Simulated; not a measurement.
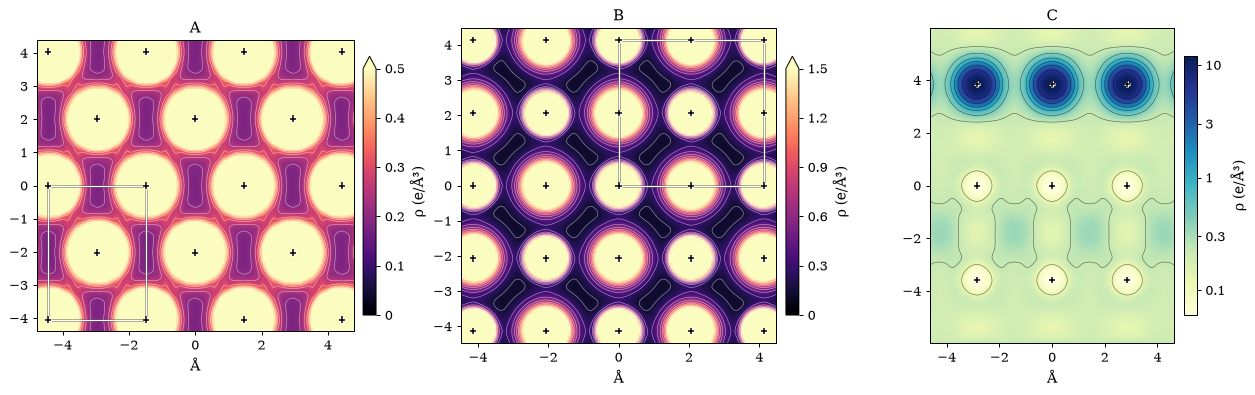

The valence charge density (pseudo) of 3 systems, each on a plane through atoms (crosses mark nuclei in the plane).

These are results of DFT PBE, scalar-relativistic, plane waves, PAW, not measurements.

System 1: MgO, the (100) plane of the conventional cell. Space group Fm-3m; a cell that goes back to a database of computed crystals (as listed there, or changed since), not necessarily the ambient phase; computed pressure about 15 GPa in this cell.

System 2: Cu, the (011) plane of the conventional cell. Space group I4/mmm; a cell that goes back to a database of computed crystals (as listed there, or changed since), not necessarily the ambient phase; computed without spin polarisation.

```cif
data_structure
_symmetry_space_group_name_H-M 'P 1'
_symmetry_Int_Tables_number 1
_cell_length_a 2.9511
_cell_length_b 2.9511
_cell_length_c 2.7591
_cell_angle_alpha 90.000
_cell_angle_beta 90.000
_cell_angle_gamma 90.000
_cell_volume 24.03
loop_
_atom_site_label
_atom_site_type_symbol
_atom_site_fract_x
_atom_site_fract_y
_atom_site_fract_z
_atom_site_occupancy
Cu1 Cu 0.00000 0.00000 0.00000 1
Cu2 Cu 0.50000 0.50000 0.50000 1
```

System 3: Al2Pt, the (010) plane of the conventional cell. Space group I4/mmm.

Which map belongs to which system?

Answer. Panel A is system 2, Cu: the plane holds Cu. Cu–Cu (2.50 Å): the density is about 0.28 e/Å³ at the midpoint. Panel B is system 1, MgO: the plane holds Mg and O. Mg–O (2.07 Å): the density is about 0.36 e/Å³ at the midpoint. Panel C is system 3, Al2Pt: the plane holds Al and Pt. Al–Al (2.85 Å): ρ is about 0.19 e/Å³ halfway.

Run times: 3 timed runs behind this took 2.2 to 54 s of wall time each, on 1 to 2 threads of Arm Neoverse V2 or Intel Xeon Platinum 8488C (Sapphire Rapids). Launch command of the longest: `dft run input.yaml --threads 1 --pin off --max-ram 2560MiB --backend cpu --events-out ev --progress --plain --runs-dir out`. The hosts were shared, so the times are rough. The program was a development build.
